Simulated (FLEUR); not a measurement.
```
Co
1.0
     2.48736    0.00000    0.00000
    -1.24368    2.15412    0.00000
     0.00000    0.00000    4.06329
Co
2
Direct
  0.33333 0.66667 0.74014
  0.66667 0.33333 0.25986
```

Space group P-3m1; a cell that goes back to a database of computed crystals (as listed there, or changed since), not necessarily the ambient phase; spin-polarised.

Theory: FLEUR MaX-R8.1 (later development tree), Kohn-Sham DFT of a periodic cell, SCAN, all-electron.

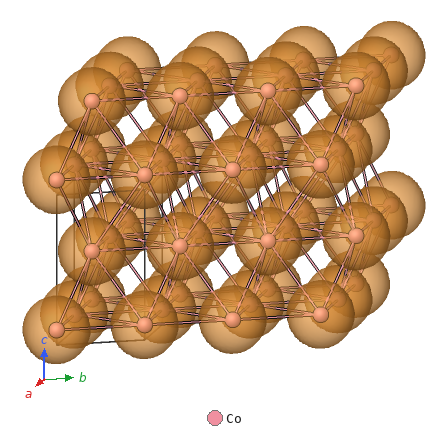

Co. Isosurface of the total electron density at 0.6 e/Å³ (orange), seen slightly off an axis. Sticks mark near contacts.

The calculation treats all electrons.

Question: Which contacts does the surface bridge?

Answer: At this value the density breaks into separate islands. It bridges none of the near contacts. It is pinched off along the sampled Co–Co (2.42 Å), Co–Co (2.49 Å) and Co–Co (2.55 Å) contacts. On the grid the lowest density along these lines, outside the cores, is 0.39 e/Å³ (Co–Co, 2.42 Å), 0.34 e/Å³ (Co–Co, 2.49 Å) and 0.3 e/Å³ (Co–Co, 2.55 Å).

Question: Which magnetic arrangement did the calculation end in?

Answer: Parallel moments (a ferromagnetic arrangement) in this solution; site moments Co: +1.9 μB (×2) in one cell of 2 atoms.

Time and hardware: the SCAN band structure behind this (2 atoms in its input) took 3 min of wall time on one thread of Arm Neoverse V2. The command was `inpgen -f crystal.txt -profile fastHighL; fleur_MPI; fleur_MPI (bands)`. The host was shared, so the time is rough.
